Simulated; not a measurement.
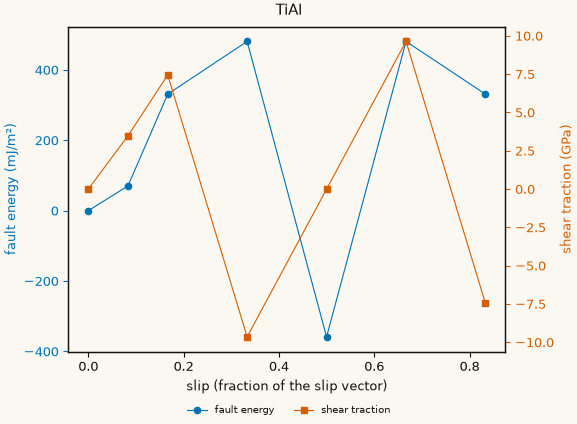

Method: rigid slide of a crystal across a plane by tilting cell vector c, one fault a cell, unrelaxed, by plane-wave density functional theory with PAW datasets, free energies less that of the undisturbed cell; scalar-relativistic. Level: PBEsol, no spin polarisation.

- wave cutoff: 420 eV
- k mesh: 19×13×7
- occupations: Gaussian
- smearing width: 0.15 eV
- k shift: (0, 0, 0) (mesh steps)
- start: relaxed
- height of the cut: 0 (fraction of cell vector c)
- slip vector: (1, -1) (multiples of cell vectors a and b)

The given structure:
```xyz
8
Lattice="0.0000 0.0000 -3.1565 -3.1565 3.1565 0.0000 6.3129 6.3129 0.0000" Properties=species:S:1:pos:R:3 pbc="T T T"
Ti    2.3674    2.3674    0.0000
Ti    2.3674    5.5238    0.0000
Ti    5.5238    5.5238    0.0000
Ti   -0.7891    2.3674    0.0000
Al    0.7891    0.7891   -1.5782
Al    0.7891    3.9456   -1.5782
Al    3.9456    3.9456   -1.5782
Al    3.9456    7.1021   -1.5782
```

**Figure.** Fault energy and shear traction against slip for TiAl, space group Pm-3m (No. 221).

The points at slip 0.6667 and 0.8333 follow from computed ones by symmetry.

The highest fault energy among the points, a lower bound to the barrier to rigid slip along this vector, is 481 mJ/m² at slip 0.333; at slip 0.5 the energy lies below that of the undisturbed crystal (−358 mJ/m²), which is therefore not the lowest state along this slip. The shear traction goes from 0.00 GPa at slip 0.0000 to −7.45 GPa at 0.8333, not monotonically, with a low of −9.64 GPa at 0.3333 and a high of 9.64 GPa at 0.6667.

Cost: 5 of the runs behind this (PBEsol single point; inputs of 8 atoms) took 46 s to 2.6 min of wall time each (median 2 min), on 2 threads of Arm Neoverse V1. Launch command: `dft run input.yaml --threads 2 --pin off --max-ram 5120MiB --backend cpu --events-out ev --progress --plain --runs-dir out`. The hosts were shared, and the program was a development build.
